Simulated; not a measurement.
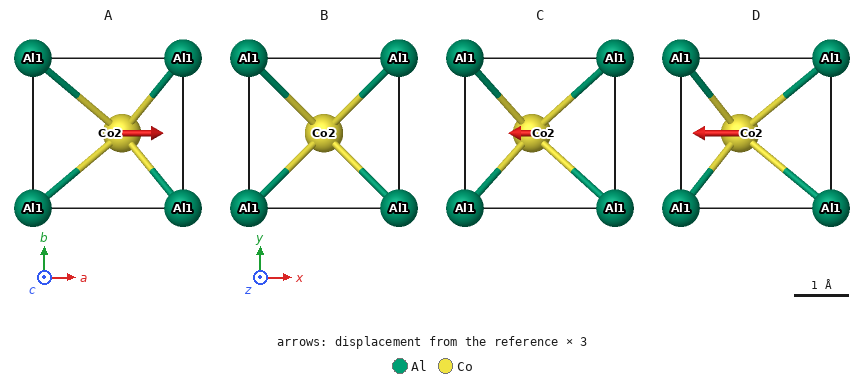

Energy scan for crystalline AlCo (Pm-3m), in which the whole Co sublattice is shifted rigidly, along Cartesian [1 0 0], all else fixed. The picture is a ball-and-stick view of the cell of the calculation, seen along the c axis. Red arrows: displacements from the reference.

Computed with DFT PBEsol, scalar-relativistic, plane waves, PAW. (plane-wave cutoff 420 eV; k-point mesh 16 × 16 × 16; occupations gaussian; smearing width 0.15 eV; no spin polarisation). Energies (free energies at the smearing named) are counted from the cell as listed in its source, which wasn't relaxed.

Q: Order these geometries by energy, lowest first.

A: Lowest first: B (the displacement 0.00 Å, 0 meV/cell), C (the displacement −0.15 Å, 89 meV/cell), A (the displacement 0.2625 Å, 273 meV/cell), D (the displacement −0.30 Å, 357 meV/cell). Over the whole scan: the lowest computed point lies at the displacement 0.00 Å (0 meV/cell). At the ends of the scan the energy is 357 meV/cell (−0.30 Å) and 357 meV/cell (0.30 Å). The curvature at zero is about 8 eV/Å² per cell. The well is symmetric. At the highest point the shortest interatomic distance is 2.28 Å, against 2.44 Å in the reference. The distortion takes the space group from Pm-3m to P4mm.

Run times: 9 of the runs behind this (PBEsol single point; inputs of 2 atoms) needed 2.6 to 11 s of wall time each (median 9.7 s), on one thread of Intel Xeon Platinum 8375C (Ice Lake) or virtual AMD Turin (Zen 5). Launch command: `dft run input.yaml --threads 1 --pin off --max-ram 2560MiB --backend cpu --events-out ev --progress --plain --runs-dir out`. The hosts were shared with other jobs. The program was a development build.
